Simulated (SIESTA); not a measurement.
## SnO$_{2}$: 7 runs along one coordinate

System: SnO$_{2}$ (P4₂/mnm, 6 atoms in the cell).
Method: Kohn-Sham DFT of a periodic cell, PBEsol, PseudoDojo 0.4 standard, converted to PSML, no spin polarisation (SIESTA 5.4.2).

The 7 runs differ only in the geometry, by an even scaling of the cell at fixed fractional positions. The structure derives from an entry of the Crystallography Open Database.

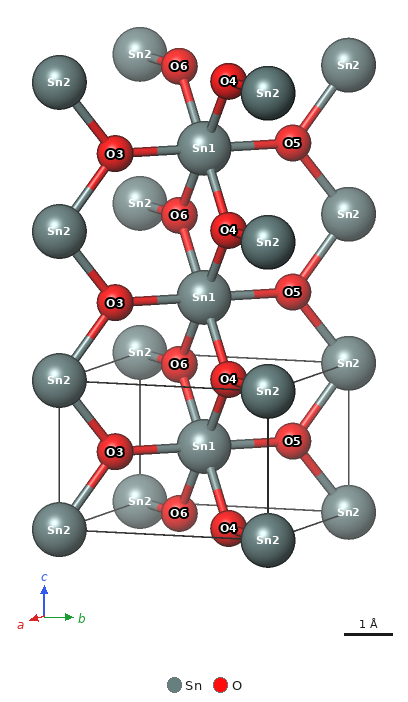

Figure 1. The structure of run 4 (ball-and-stick view of the cell of the calculation, repeated 1 × 1 × 3, seen slightly off an axis; atoms are numbered from 1 in the order of the input). An atom can appear more than once, as a periodic image.

**Input of run 4**
```
SystemName                      Cassiterite
SystemLabel                     SnO2
NumberOfSpecies                 2
NumberOfAtoms                   6
%block ChemicalSpeciesLabel
  1  50 Sn
  2   8 O
%endblock ChemicalSpeciesLabel

LatticeConstant                 1.0 Ang
%block LatticeVectors
     4.7380000000     0.0000000000     0.0000000000
     0.0000000000     4.7380000000     0.0000000000
     0.0000000000     0.0000000000     3.1865000000
%endblock LatticeVectors
AtomicCoordinatesFormat         Fractional
%block AtomicCoordinatesAndAtomicSpecies
     0.5000000000     0.5000000000     0.5000000000  1  Sn
     0.0000000000     0.0000000000     0.0000000000  1  Sn
     0.8071000000     0.1929000000     0.5000000000  2  O
     0.6929000000     0.6929000000     0.0000000000  2  O
     0.1929000000     0.8071000000     0.5000000000  2  O
     0.3071000000     0.3071000000     0.0000000000  2  O
%endblock AtomicCoordinatesAndAtomicSpecies

%block kgrid.MonkhorstPack
    4   0   0  0.0
    0   4   0  0.0
    0   0   6  0.0
%endblock kgrid.MonkhorstPack
XC.Functional                   GGA
XC.Authors                      PBEsol
PAO.BasisSize                   DZP
PAO.EnergyShift                 0.003 Ry
Mesh.Cutoff                     800 Ry
OccupationFunction              FD
ElectronicTemperature           0.05 eV
MaxSCFIterations                120
SCF.MustConverge                false
SCF.Mixer.Method                Pulay
SCF.Mixer.Weight                0.25
SCF.Mixer.History               8
SCF.DM.Tolerance                5.0e-05
SCF.H.Tolerance                 1.0e-03 eV
WriteForces                     true
Charge.Mulliken                 end
%block PAO.Basis
  Sn 4
  n=5 0 2
    6.406 0.000
  n=5 1 2
    8.599 0.000
  n=4 2 2
    3.767 0.000
  n=5 2 1
    8.599
%endblock PAO.Basis
```

Command:
```bash
siesta SnO2.fdf > SnO2.out 2>&1
```

Run 5 differs from it as follows:
```diff
-     4.7380000000     0.0000000000     0.0000000000
-     0.0000000000     4.7380000000     0.0000000000
-     0.0000000000     0.0000000000     3.1865000000
+     4.7693783979     0.0000000000     0.0000000000
+     0.0000000000     4.7693783979     0.0000000000
+     0.0000000000     0.0000000000     3.2076032640
```

**Results, with one run withheld**

```tsv
run	volume per atom (Å³)	free energy per atom, from the lowest run given (meV)	pressure (GPa)	gap on the mesh (eV)
1	11.207	107.42	28.44	1.68
2	11.445	69.97	22.06	1.41
3	11.684	41.42	16.42	1.16
4	11.922	20.94	11.19	0.93
5	12.161	?	?	?
6	12.399	1.01	2.57	0.49
7	12.637	0.00	−1.12	0.28
```

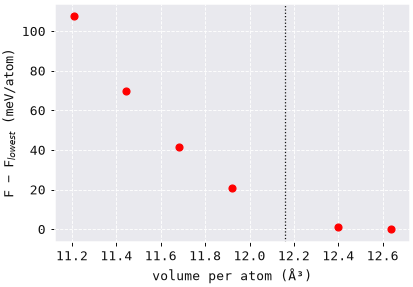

Figure 2. Free energy per atom of the runs given; the dotted line marks run 5.

What should run 5 give?

A cubic polynomial in V^(−2/3) (the Birch–Murnaghan form), fitted to the 6 runs given, misses them by at most 0.04 meV per atom. With x = V^(−2/3) − 0.19223 Å⁻², it reads F = 25.184 + 7166.9 x + 5.116e+05 x² + 9.9451e+05 x³ (meV per atom). At run 5 it gives 7.73 meV per atom, and the run itself gives 7.80. The slope of the fit gives a pressure −dF/dV of 6.63 GPa there, and the run prints 6.60 GPa. The fit has its minimum at 12.560 Å³ per atom, where V d²F/dV² gives 190 GPa. Cell shape and fractional positions are held, so this is the stiffness under even scaling; the relaxed bulk modulus wasn't computed. The gap on the mesh goes, without turning, from 1.68 eV in run 1 to 0.28 eV in run 7; run 5 has 0.70 eV. These are gaps of this functional on this mesh, which can miss the band edges; they aren't the measured gap.

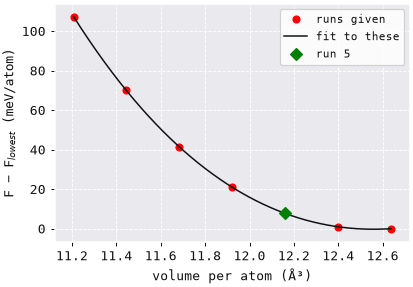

Figure 3. The fit and the withheld run.

**Some lines of the output (run 5)**
```
[...]
outcell: Cell volume (Ang**3)        :     72.9633
stepf: Fermi-Dirac step function
siesta: Etot    =     -6064.480336
siesta: FreeEng =     -6064.480336
        iscf     Eharris(eV)        E_KS(eV)     FreeEng(eV)     dDmax    Ef(eV) dHmax(eV)
siesta: E_KS(eV) =            -6072.6285
siesta: E_KS - E_eggbox =     -6072.6285
siesta: Etot    =     -6072.628465
siesta: FreeEng =     -6072.628481
siesta:         Fermi =      -6.697468
siesta: Cell volume =         72.963256 Ang**3
    Orbital volume contribution        =           4.042863 eV
```

Notes: Points of doubt noted for this run: mulliken charges of long orbitals. With a small basis of atomic orbitals these values can differ much from converged plane-wave results.

Timing: 7 timed runs behind this (PBEsol single point; inputs of 6 atoms) needed 90 s to 1.9 min of wall time each (median 1.8 min), on one thread of Intel Xeon 6975P-C (Granite Rapids). The hosts were shared with other jobs, which can slow a run.
